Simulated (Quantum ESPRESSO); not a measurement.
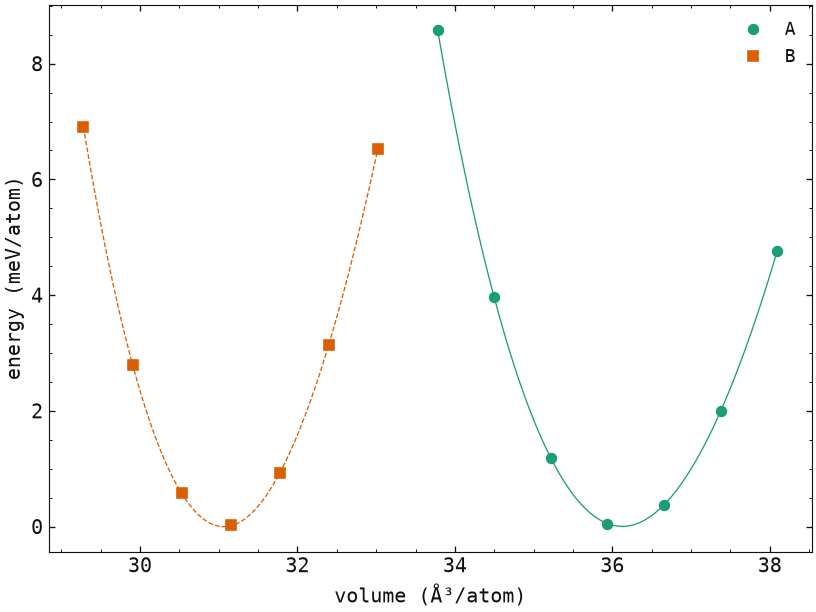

The figure compares two calculations of the energy against volume, each curve from its own zero. The first is for KBr, space group Fm-3m (No. 225).

The cell holds 2 atoms.

How it was computed, with Quantum ESPRESSO 7.5: plane-wave DFT, no spin polarisation; energies at scaled volumes of the given cell, shape and fractions fixed, counted from the fit's minimum, third-order Birch-Murnaghan fit. Level: r2SCAN.

| setting | value |
| --- | --- |
| k mesh | 5×5×5 |
| occupations | Fermi–Dirac |
| smearing width | 0.05 eV |
| potentials | SG15 PBE 1.2 |
| wave cutoff | 952.4 eV |
| density cutoff | 3810 eV |

In the second, Br is replaced by Cl on all its sites, which gives KCl in the same structure.

### Which of A and B is the second calculation, and what did the change do?

B. The equilibrium volume falls from 36.13 to 31.07 Å³/atom (−14 %) and the bulk modulus rises from 15.8 to 19.2 GPa (+22 %).

For KBr, limits of the calculation: potentials made for another functional.

For KCl, limits of the calculation: potentials made for another functional; this file of cl or i parts from the other sets.

V0 and the bulk modulus come from third-order Birch–Murnaghan fits.

Cost: of two timed runs behind this (r2SCAN equation of state; inputs of 2 atoms), the shorter needed 5.3 min of wall time and the longer 10 min, on 4 MPI ranks of Arm Neoverse V1 or Intel Xeon Platinum 8488C (Sapphire Rapids). Launch command: `OMP_NUM_THREADS=1 mpirun -n 4 pw.x -nk 2 -in pw.in > pw.out`. The hosts were shared, so the times are rough.
